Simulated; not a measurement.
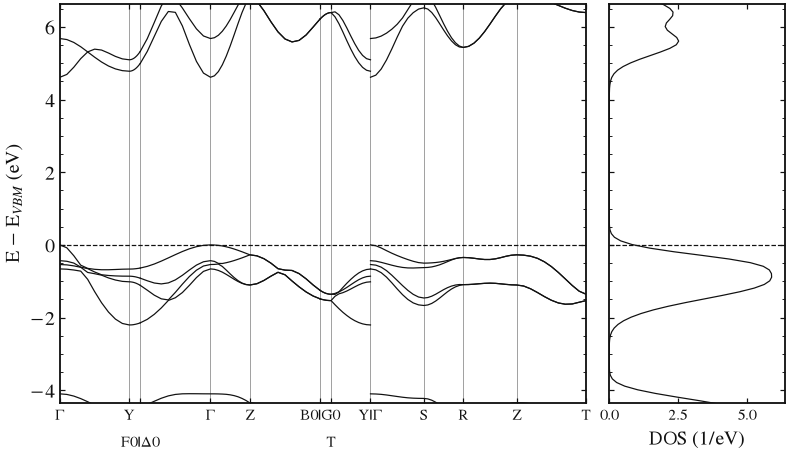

Band structure and density of states. Energies are counted from the top of the valence band. The DOS curve is built from the levels of the k mesh with Gaussians 0.55 eV wide, which also blur the band edges; ripples of that width can come from the mesh.

Calculation on HBr, space group Cmc2_1, 4 atoms in the primitive cell, relaxed with r2SCAN+rVV10; a = 4.02 Å, b = 4.02 Å, c = 5.38 Å, α = 90.00°, β = 90.00°, γ = 81.06°.

Level of theory: PBE, built-in PAW set, no spin polarisation, no spin-orbit coupling, 6×6×6 k mesh, 420 eV cutoff, Fermi-Dirac smearing of 0.02 eV.

> Metal, semiconductor or insulator, and what is the gap?

The bands leave a gap. The gap along this path is 4.62 eV and direct: both edges lie at Γ.

> What are the direct gaps at Γ, R and Y?

The direct gaps are 4.62 eV at Γ, 5.78 eV at R and 5.45 eV at Y.

> Where is the tallest peak of the filled states in the window?

Within the window shown, the tallest peak of the filled states lies 0.9 eV under the valence-band top, at about 5.9 states per eV and cell.

> How many bands meet at the valence-band top?

The top valence level at Γ is a single band, not degenerate (spin aside).

Spin-orbit coupling is left out, which matters for Br. LDA, GGA and most meta-GGA functionals understate gaps. In reduced coordinates of the cell that was run, Y is (−0.5, −0.5, 0), Z is (0, 0, −0.5), T is (−0.5, −0.5, −0.5), S is (0, −0.5, 0) and R is (0, −0.5, −0.5).

Time and hardware: the PBE band structure behind this (4 atoms in its input) needed 2.4 s of wall time on 2 threads of AMD EPYC 9R45 (Zen 5). The command was `dft run input.yaml --threads 2 --pin off --max-ram 2211MiB --backend cpu --events-out ev --progress --plain --runs-dir out`. The host was shared, and the program was a development build.
